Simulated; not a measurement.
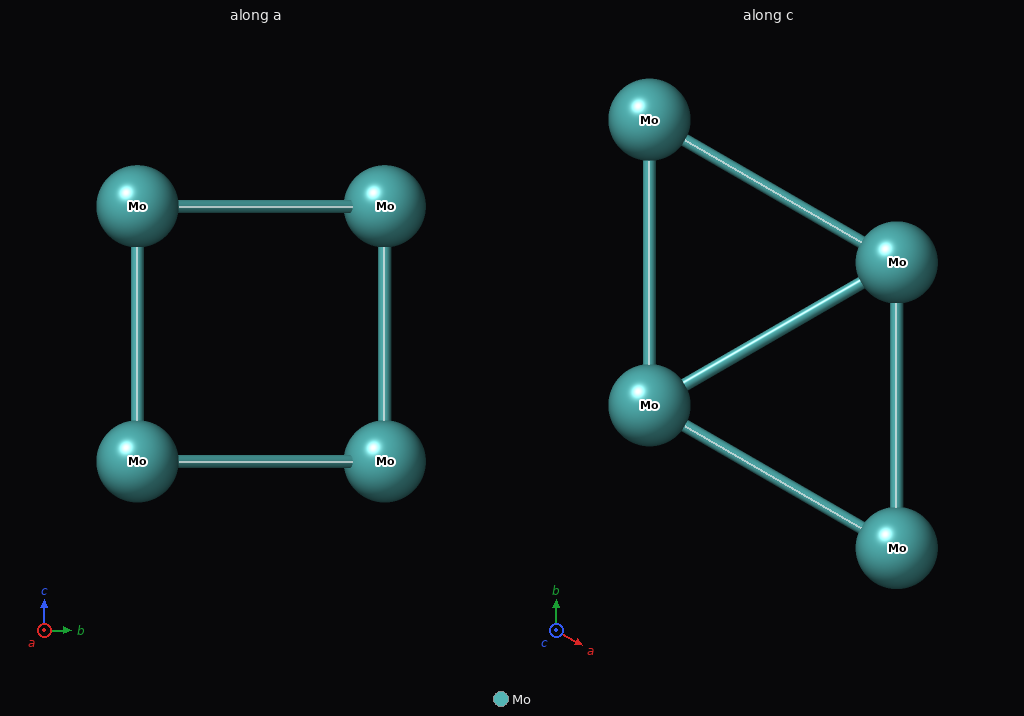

Ball-and-stick representation of a periodic structure, projected along the a axis and along the c axis. The conventional unit cell is drawn as a box.

Mo, space group P6/mmm (No. 191), a = 2.82 Å, b = 2.82 Å, c = 2.52 Å, α = 90.00°, β = 90.00°, γ = 120.00°.

Results below were computed with an electronic-structure code, DFT PBEsol, scalar-relativistic, plane waves, PAW; the settings were a 420 eV plane-wave basis, an 18×18×18 k-point grid, Gaussian smearing of 0.15 eV, no spin polarisation.

Metal or not?

No gap: in this calculation bands cross the Fermi level.

What is the pressure at this volume?

The computed pressure is -12.1 GPa (stretched: it would shrink). The stress isn't hydrostatic: its largest component is 13.4 GPa in size.

Provenance: a structure listed in the Materials Project. The cell was then strained or its atoms displaced on purpose. It was run through an electronic-structure code as a DFT input.

At this level of theory the run's own cell isn't at rest (stretched, at -12 GPa), so its distances can differ from those at equilibrium, the more so the softer the solid.

The PBEsol single point behind this took 7.3 s (wall time) on one thread of Intel Xeon at 2.7 GHz, with a peak memory of 0.37 GiB. Command: `dft run input.yaml --threads 1 --pin off --max-ram 2560MiB --backend cpu --events-out ev --progress --plain --runs-dir out`. The host was shared, so the time is rough. The program was a development build.
